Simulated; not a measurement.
**Geometry relaxation of LiZn₈Sn₈O₂₄ (part 2 of 4)**

The same run, continued: LiZn₈Sn₈O₂₄ (defect cell, 41 atoms in the cell); DFT PBE, scalar-relativistic, plane waves, PAW, spin-polarised; cutoff 420 eV, 2×2×2 k-mesh, Gaussian smearing of 0.01 eV, collinear spins. The structure derives from a Materials Project entry. It belongs to a series of runs on one base structure; here: Li interstitial, charge +0, atoms relaxed at the host's cell.

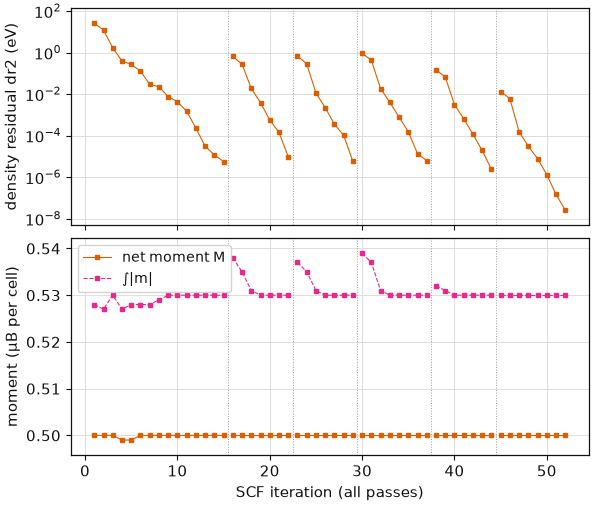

Fig. 1: Convergence of the self-consistent field: density residual dr2 and magnetic moment against the SCF iteration. The dotted lines part the SCF passes of the relaxation: geometry steps, rejected trials and re-solves on a re-selected basis. The 6 passes take 7 to 15 iterations each, 52 in all. The net moment stays at 0.5 μB per cell.

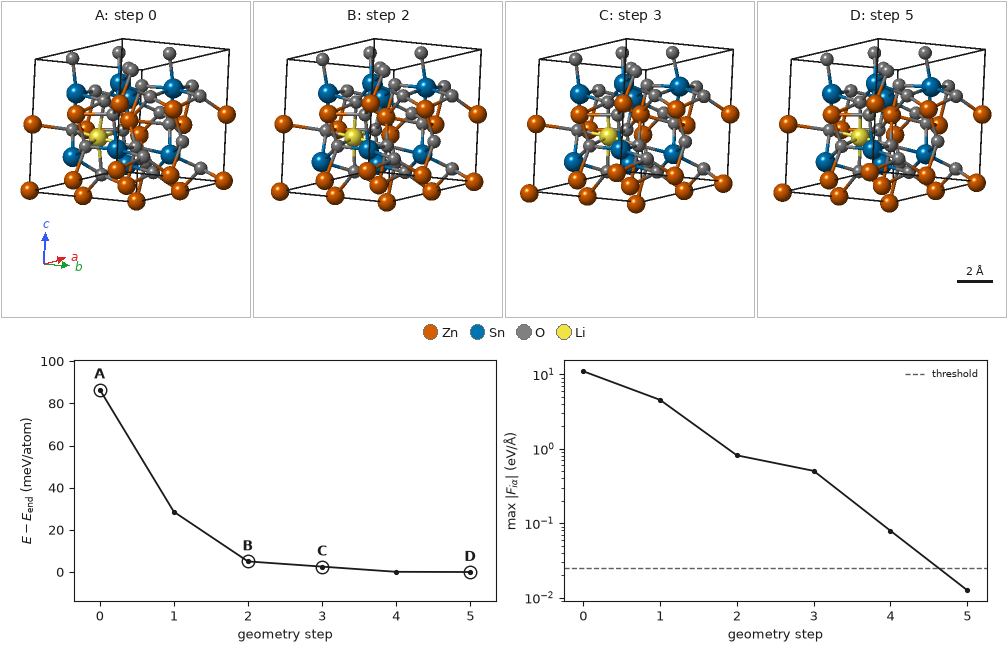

Fig. 2: Frames of the relaxation (ball-and-stick view of the cell of the calculation (origin shifted), seen at an oblique angle) above the curves, on which the letters mark them (the first geometry is step 0 here and step 1 in the log).

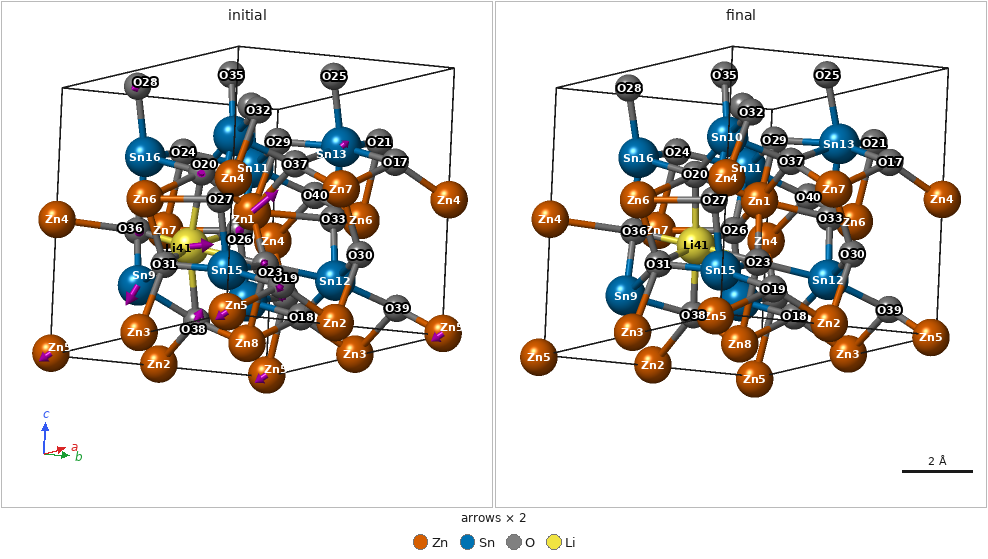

Fig. 3: Before (left) and after (right) the relaxation, at one scale (ball-and-stick view of the cell of the calculation (origin shifted), seen at an oblique angle). The pink arrows give the displacements, magnified 2 times. The largest move is that of Zn1, 0.49 Å. By element the largest moves are Zn 0.49 Å, Li 0.35 Å, Sn 0.34 Å, O 0.20 Å. The cell stays as it was. Among the contacts that change: O23–Li41 2.527 → 2.142 Å, Zn1–O37 2.422 → 2.121 Å, Zn1–O29 2.411 → 2.122 Å, O26–Li41 2.405 → 2.136 Å. Among the angles that change: O20–Zn1–O33 146.7° → 169.9°, Sn9–O38–Li41 50.5° → 71.8°, O23–Zn1–O29 150.0° → 169.9°. After 5 geometry steps the energy has fallen by 86.6 meV per atom. The largest force component goes from 11 to 0.013 eV/Å. (Atoms are counted from 1 in the order of the input.)

```
SCF converged after 8 iterations
Magnetization: 0.4998 μB (177.7499 up, 177.2501 down)
Absolute magnetization: 0.5071 μB (∫|ρ↑−ρ↓|, with the PAW one-centre terms)
Spin contamination: 0.0000 ħ² per cell (⟨S²⟩ above its minimum at these occupations)
Per-site moments (μB) at R_I (Å): [(0.00168288778670262, 0.866260291922388), (0.0016406028780976487, 0.8256242451128157), (0.0016407327966763534, 0.8258011211103361), (0.0016421492975640837, 0.8256340238186857), (0.001954866327674754, 0.8246175691959178), (0.0016859667790023345, 0.823520149261084), (0.0016890331528779644, 0.8236112610940082), (0.0016880616774803381, 0.8236981554285313), (0.006741373402418489, 0.8521128701402719), (0.007063442202839037, 0.8581603814982597), (0.007044106899243424, 0.8582017930959337), (0.007059777201813, 0.8581242106005745), (0.007957977925550466, 0.8454090537373948), (0.006849139046806472, 0.8528026039084707), (0.006862726739215505, 0.852831246091307), (0.0068275214249676405, 0.8525281818327665), (0.01143852845956638, 0.8256340238186857), (0.010305353999424912, 0.8283704899045291), (0.010255773104093546, 0.8286672012586548), (0.01093522217071624, 0.8628749990858642), (0.011454142923299377, 0.8258011211103361), (0.010229127200744613, 0.8286235381593932), (0.010943378696727674, 0.8625934741027586), (0.010286823181736338, 0.8284620584680268), (0.011457222066031543, 0.8256242451128157), (0.010940596522228738, 0.8626847538770553), (0.010303587260930345, 0.8284265698578935), (0.010230891525362945, 0.8285502584550292), (0.009926716846012155, 0.8236981554285313), (0.010414555163485616, 0.8236112610940082), (0.009059241217549965, 0.8293348629345647), (0.009861352514061918, 0.8247773027407252), (0.009934128545686071, 0.8236679488704917), (0.00984503240210947, 0.8248725731606953), (0.010420208163636752, 0.8237020370581414), (0.009040722239786098, 0.8293347915360422), (0.009922153089958585, 0.8237244490100507), (0.009045239982091237, 0.8293394007292447), (0.009859539532347753, 0.8246175691959178), (0.010390441365291568, 0.823520149261084), (0.00048038816906875454, 0.8600328355136946)]
Free energy (F): -88570.158068 eV
Harris-Foulkes:  -88570.158068 eV  (|F-HF|=1.32e-8)
Internal energy: -88570.156137 eV  (E = F + TS)
E sigma→0 (E₀):  -88570.157103 eV
Entropy (-TS):   -0.001931 eV (-0.047 meV/atom)
Fermi energy:    11.303162 eV
--- Per-component energies (eV) ---
  E_band       = -77.324855
  E_kinetic    = 6789.132590
  E_local      = -26084.341293  (includes V_loc(G=0)·N_el)
  E_nonlocal   = 5848.404621
  E_hartree    = 11943.916148
  E_xc         = -5911.759323
  E_vxc        = -3430.319588  (∫ρ·V_xc dr)
  E_paw        = -51654.631125  (= ΣΔE_a)
  E_vpaw       = -7088.090740  (= ΣTr[D̂ρ^β])
  E_aug_tail   = 0.055276  (compensation charges beyond the density's cutoff)
  E_ewald      = -29500.933031
  E_smearing   = -0.001931  (= −TS)
  E_closure    = -0.000000  (closes the sum)
  Σ components = -88570.158068   (vs F -88570.158068, Δ=0.00e0)
--- Forces (eV/Å), atoms counted from 1 ---
  atom   1  Zn    -0.00363728     0.00239858    -0.00336415
  atom   2  Zn     0.00173816    -0.00450353     0.00114657
  atom   3  Zn    -0.00031088     0.00103804    -0.00020731
  atom   4  Zn    -0.00229417     0.00224379     0.00361250
  atom   5  Zn     0.00261853     0.00011843     0.01016572
  atom   6  Zn    -0.00206466     0.00259788     0.00250893
  atom   7  Zn     0.00198015     0.00232480     0.00248690
  atom   8  Zn     0.00078015    -0.00416788    -0.00088169
  atom   9  Sn     0.00441416     0.00144733     0.00784494
  atom  10  Sn    -0.01003622     0.00968596    -0.00606005
  atom  11  Sn     0.00962825    -0.00722715     0.00059696
  atom  12  Sn    -0.00467273    -0.00709682    -0.00310473
  atom  13  Sn    -0.00348705     0.00461139    -0.01258120
  atom  14  Sn     0.00227241    -0.00979866    -0.00049734
  atom  15  Sn    -0.00340043     0.00659036    -0.00285609
  atom  16  Sn     0.01219959     0.00497903     0.00918247
  atom  17  O     -0.00355211     0.00030689     0.00279267
  atom  18  O      0.00219126    -0.00129830     0.00414161
  atom  19  O      0.00186703    -0.00464454     0.00004527
  atom  20  O      0.00380641    -0.00545072     0.00399993
  atom  21  O      0.00265656    -0.00403961     0.00577783
  atom  22  O     -0.00077048     0.00271417    -0.00009516
  atom  23  O      0.00186290     0.00025433     0.00190611
  atom  24  O     -0.00276402     0.00324639     0.00412947
  atom  25  O      0.00008440     0.00429342     0.00587744
  atom  26  O     -0.00649812     0.00390905     0.00296313
  atom  27  O      0.00262934    -0.00611917     0.00486003
  atom  28  O     -0.00982684    -0.00304059    -0.00060373
  atom  29  O      0.00407382     0.00260366    -0.00180189
  atom  30  O     -0.00282592     0.00461001    -0.00562659
  atom  31  O      0.00393686     0.00024620    -0.01009901
  atom  32  O     -0.00090045    -0.00405882    -0.00243990
  atom  33  O      0.00030364    -0.00578997    -0.00526544
  atom  34  O     -0.00451741     0.00791126    -0.00114245
  atom  35  O      0.00350932    -0.00383271    -0.00276813
  atom  36  O     -0.00432650    -0.00109122    -0.00771006
  atom  37  O      0.00103470     0.00100136    -0.00276860
  atom  38  O     -0.00025741     0.00519452    -0.00769235
  atom  39  O      0.00493509    -0.00253558    -0.00072328
  atom  40  O     -0.00661999    -0.00040694    -0.00802403
  atom  41  Li     0.00428150     0.00081485     0.01229538
  max |Σ_I F_I| component: 4.16e-5 eV/Å
--- Band table (eV; the first three rows and the last of 8) ---
  k-point 0 ↑: bands = ["-34.5203", "-11.7474", "-11.7412", "-11.7102", "-11.7094", "-11.6306", "-11.5694", "-11.5619", "-11.5615", "-11.4656", "-11.4602", "-11.4580", "-11.3164", "-11.3147", "-11.2748", "-11.2706", "-11.2582", "-11.2513", "-11.1624", "-11.1566", "-11.0998", "-11.0682", "-11.0673", "-11.0552", "-11.0470", "-11.0469", "-11.0427", "-11.0374", "-11.0363", "-11.0318", "-11.0294", "-11.0255", "-11.0225", "-11.0207", "-11.0191", "-11.0161", "-11.0085", "-11.0063", "-10.9936", "-10.9929",
      "-10.9908", "-9.3579", "-8.8496", "-8.7442", "-8.7116", "-8.4867", "-8.3678", "-8.3303", "-8.2240", "-7.9768", "-7.9432", "-7.8408", "-7.7887", "-7.7439", "-7.7425", "-7.6772", "-7.6495", "-7.2846", "-7.2671", "-7.2271", "-6.9252", "-6.9239", "-6.8514", "-6.8365", "-6.8314", "1.1985", "1.6233", "1.7403", "1.7659", "2.3621", "2.4178", "2.4437", "3.3516", "3.4553", "3.4840", "3.4938", "3.5487", "3.5867", "3.6857", "3.7427",
      "3.7534", "3.8672", "3.8861", "3.9132", "3.9565", "3.9731", "3.9975", "4.0020", "4.0232", "4.0416", "4.1387", "4.1600", "4.1803", "4.2899", "4.2925", "4.3896", "4.4169", "4.4331", "4.4394", "4.4936", "4.4969", "4.5644", "4.5754", "4.6006", "4.6020", "4.6060", "4.6241", "4.6778", "4.7124", "4.7249", "4.7910", "4.7946", "4.8127", "4.8253", "4.9303", "4.9796", "5.0679", "5.0868", "5.1445", "5.1719",
      "5.2048", "5.2212", "5.3977", "5.4137", "5.4266", "5.5742", "5.5803", "5.6772", "5.7233", "5.7633", "5.7844", "5.9597", "6.0515", "6.0906", "6.1826", "6.3923", "6.4044", "6.4351", "6.6003", "6.6478", "6.7260", "6.9358", "6.9452", "6.9775", "7.0623", "7.0889", "7.1325", "7.1901", "7.2176", "7.2872", "7.2949", "7.3424", "7.3458", "7.4251", "7.4805", "7.4998", "7.8494", "7.8614", "7.8966", "7.9146",
      "7.9246", "7.9915", "8.0095", "8.0323", "8.2245", "8.2833", "8.3246", "8.3450", "8.3834", "8.3847", "8.4199", "8.4227", "8.4669", "8.5695", "8.5762", "8.7176", "8.7692", "11.1370", "12.8414", "12.8913", "12.9308", "13.7270", "13.7592", "13.7660", "14.0007", "14.5278", "14.6344", "14.6831", "15.0142", "15.4443", "15.5506", "15.5524", "15.9984", "16.0039", "16.0814", "16.2220", "17.0284", "17.1783", "17.2160", "17.2989",
      "17.4381", "17.4830", "17.7858", "17.9298", "17.9512", "18.0233", "18.1926", "18.2015", "18.3225", "18.4551", "18.4841", "18.7620", "18.8800", "18.9031", "19.1027", "19.1251", "19.1721", "19.6753", "19.6769", "19.6883"]
  k-point 1 ↑: bands = ["-34.5203", "-11.7460", "-11.7432", "-11.7107", "-11.7102", "-11.6285", "-11.5670", "-11.5639", "-11.5625", "-11.4659", "-11.4598", "-11.4472", "-11.3351", "-11.3154", "-11.2794", "-11.2736", "-11.2589", "-11.2358", "-11.1614", "-11.1585", "-11.0996", "-11.0681", "-11.0670", "-11.0496", "-11.0485", "-11.0432", "-11.0398", "-11.0384", "-11.0368", "-11.0344", "-11.0328", "-11.0265", "-11.0241", "-11.0218", "-11.0192", "-11.0139", "-11.0076", "-11.0066", "-10.9935", "-10.9917",
      "-10.9915", "-9.3363", "-8.8641", "-8.7679", "-8.7372", "-8.4917", "-8.4008", "-8.3641", "-8.1620", "-7.9187", "-7.8815", "-7.8113", "-7.7882", "-7.7431", "-7.7127", "-7.6790", "-7.6617", "-7.3603", "-7.3359", "-7.2560", "-6.9371", "-6.9023", "-6.8420", "-6.8295", "-6.7993", "1.0491", "1.7075", "1.8094", "1.9395", "2.3185", "2.3712", "2.6656", "2.7146", "3.4634", "3.5058", "3.5573", "3.5890", "3.6915", "3.7433", "3.7774",
      "3.8134", "3.8352", "3.8586", "3.9117", "3.9403", "3.9960", "4.0244", "4.0467", "4.0531", "4.0814", "4.1230", "4.1697", "4.2153", "4.2408", "4.2806", "4.3307", "4.3669", "4.4112", "4.4379", "4.4760", "4.4990", "4.5387", "4.5422", "4.5808", "4.5919", "4.6158", "4.6349", "4.6593", "4.6835", "4.7023", "4.7231", "4.7439", "4.7990", "4.8602", "4.9515", "5.0413", "5.0733", "5.1043", "5.1575", "5.2231",
      "5.2700", "5.3159", "5.3616", "5.4243", "5.4952", "5.5737", "5.6045", "5.6768", "5.7087", "5.8170", "5.9243", "5.9470", "6.0316", "6.1009", "6.1875", "6.2905", "6.3555", "6.4627", "6.5868", "6.6142", "6.6684", "6.7104", "6.8063", "6.8695", "6.8788", "7.0792", "7.1772", "7.2277", "7.2780", "7.3017", "7.3817", "7.4761", "7.5305", "7.6280", "7.6501", "7.6877", "7.7288", "7.8202", "7.8358", "7.8734",
      "7.9472", "7.9736", "7.9972", "8.0621", "8.1499", "8.1806", "8.2168", "8.2613", "8.3062", "8.3641", "8.4167", "8.4603", "8.5325", "8.5843", "8.6271", "8.6815", "8.7167", "11.3001", "12.7874", "12.8460", "12.8703", "13.6334", "13.6586", "13.7639", "14.3544", "14.5273", "14.8682", "14.9782", "15.2302", "15.3594", "15.4625", "15.6842", "15.7955", "16.0153", "16.3001", "16.3964", "16.5195", "16.6456", "16.7433", "17.0070",
      "17.0799", "17.4217", "17.5022", "17.7472", "17.8645", "17.9780", "18.3105", "18.5115", "18.6218", "18.8106", "18.8831", "19.0157", "19.0836", "19.1054", "19.2421", "19.2617", "19.2937", "19.4219", "19.4907", "19.6636"]
```

The PBE relaxation behind this (41 atoms in its input) needed 7.5 min of wall time on 4 threads of Arm Neoverse V1, with a peak memory of 2.4 GiB. Command: `dft run input.yaml --threads 4 --pin off --max-ram 10240MiB --backend cpu --events-out ev --progress --plain --runs-dir out`. The machine was shared, and the program was a development build.
